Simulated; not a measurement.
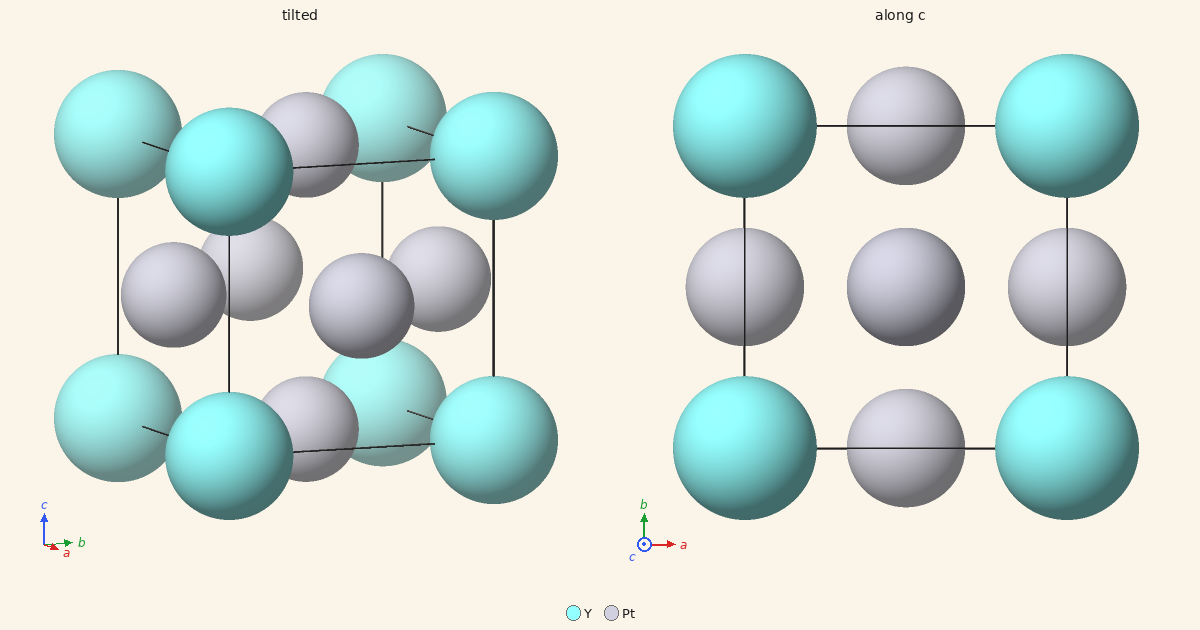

View slightly off an axis and along the c axis, drawn as a spheres-only model. The lines enclose the conventional unit cell; boundary atoms appear with their images. Cell: a = 4.12 Å, b = 4.12 Å, c = 4.12 Å, α = 90.00°, β = 90.00°, γ = 90.00°.

Provenance: a structure as deposited in the Crystallography Open Database. Earlier steps of the study may have refined or changed the cell and positions. The program was used for an electronic-structure calculation on it.

Question: What can be read from this drawing?

Answer: Formula: YPt₃. The lattice is primitive cubic and the space group Pm-3m (No. 221). Its structure type: Cu₃Au (L1₂) type. Counting shared atoms by their share gives 1 Y, 3 Pt, or 4 atoms. Y is coordinated by twelve Pt in a cuboctahedral arrangement at about 2.9 Å. Each Pt has eight Pt and four Y in a cuboctahedral arrangement (about 2.9 Å to Pt, 2.9 Å to Y).

All computed values are from the program, DFT LDA, scalar-relativistic, plane waves, PAW. Settings: wavefunction cutoff 420 eV, k-point mesh 10×10×10, Gaussian smearing of 0.1 eV, no spin polarisation.

Question: How large a gap does the method give, if there is one?

Answer: No gap: in this calculation bands cross the Fermi level.

Question: Predict the Bader charges.

Answer: Y +1.69 e; Pt -0.56 e.

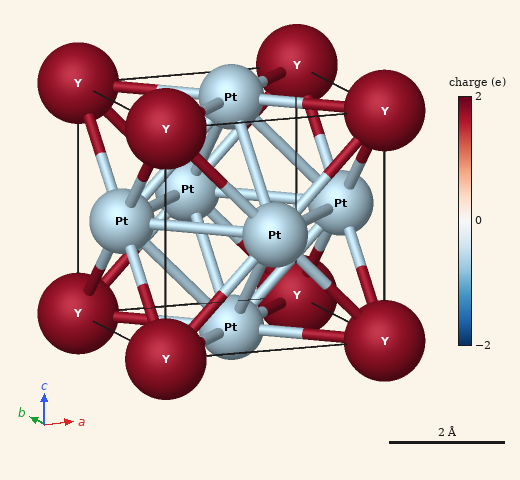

The atoms coloured by those charges. The run's cell of 4 atoms is drawn.

Question: Can this geometry be taken as optimised?

Answer: No. All forces vanish to within 0.01 eV/Å. The pressure is -11.9 GPa, so the cell would contract.

The LDA single point behind this (4 atoms in its input) took 45 s of wall time on one thread of Arm Neoverse V1. Command: `dft run input.yaml --threads 1 --pin off --max-ram 2560MiB --backend cpu --events-out ev --progress --plain --runs-dir out`. The host was shared, so the time is rough. The program was a development build.
